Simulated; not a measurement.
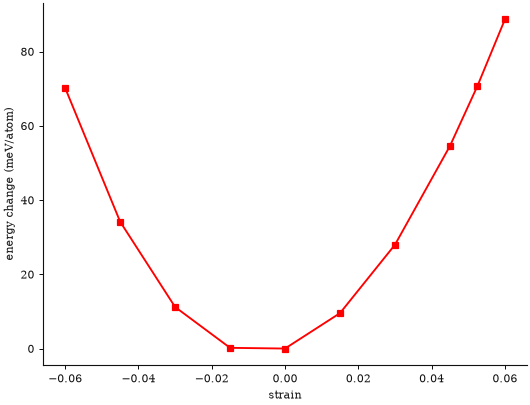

The picture above shows the energy change against strain for TaN, space group P-6m2 (No. 187).

Structure:
```yaml
crystal:
  lattice:
    - [2.93800, 0.00000, 0.00000]
    - [-1.46900, 2.54438, 0.00000]
    - [0.00000, 0.00000, 2.88300]
  atoms:
    - { symbol: Ta, position: [0.33333, 0.66667, 0.50000] }
    - { symbol: N, position: [0.00000, 0.00000, 0.00000] }
```

Computed with an electronic-structure code: homogeneous strain of a crystal along one Voigt pattern with engineering shear, fractional coordinates fixed, by plane-wave density functional theory with PAW datasets, free energies less that of the undisturbed cell, pressure positive in compression; scalar-relativistic. Level: PBEsol, no spin polarisation.

- wave cutoff: 420 eV
- k mesh: 18×18×16
- occupations: Gaussian
- smearing width: 0.15 eV
- k shift: (0, 0, 0) (mesh steps)
- start: as given
- strain pattern: (0, 1, 0, 0, 0, 0) (xx yy zz yz xz xy with engineering shear)

From this curve and the settings, what does the calculation give for the tensile stress summed over the strain pattern and pressure at the same points?

The tensile stress summed over the strain pattern rises from −42.6 GPa at strain −0.0600 to 37.2 GPa at 0.0600, and changes sign near −0.007. The pressure falls from 19.3 GPa at strain −0.0600 to −21.0 GPa at 0.0600, and changes sign near −0.014.

```
 strain  tensile stress summed over the strain pattern (GPa)  pressure (GPa)
-0.0600                                                -42.6            19.3
-0.0450                                                -29.0            12.4
-0.0300                                                -16.7             6.1
-0.0150                                                 -5.4             0.3
 0.0000                                                  4.8            -4.9
 0.0150                                                 14.0            -9.6
 0.0300                                                 22.4           -13.8
 0.0450                                                 30.2           -17.6
 0.0525                                                 33.8           -19.3
 0.0600                                                 37.2           -21.0
```

Keep in mind: reference crystal is not relaxed.

Run times: 10 of the runs behind this (PBEsol single point; inputs of 2 atoms) took 8.9 to 53 s of wall time each (median 51 s), on one thread of Arm Neoverse V2 or Intel Xeon at 2.5 GHz (Skylake/Cascade Lake). Launch command: `dft run input.yaml --threads 1 --pin off --max-ram 2560MiB --backend cpu --events-out ev --progress --plain --runs-dir out`. The hosts were shared with other jobs. The program was a development build.
